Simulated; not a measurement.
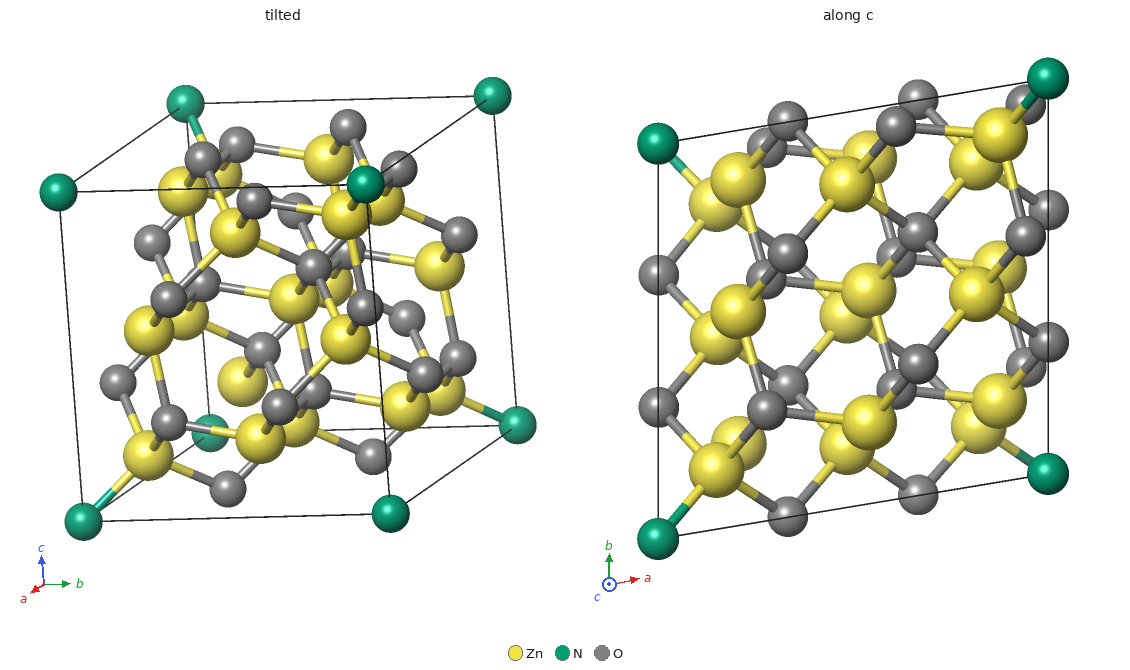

A ball-and-stick rendering, viewed slightly off an axis and along the c axis. The edges of the simulation cell are marked.

Give a description of the structure.

- Chemical formula Zn18NO17.
- It has 36 atoms to the cell (18 Zn, 1 N, 17 O).
- Each N has four Zn in a tetrahedral arrangement. Each O has four Zn in a tetrahedral arrangement.
- The bonds build a three-dimensional framework.

Starting structure: a structure listed in the Materials Project, repeated into a supercell with a point defect put in. The atoms were relaxed in a fixed cell with DFT PBE, scalar-relativistic, plane waves, PAW.

Time and hardware: the PBE relaxation behind this needed 55 s (wall time) on 4 threads of Intel Xeon 6975P-C (Granite Rapids). Shared host; development build.
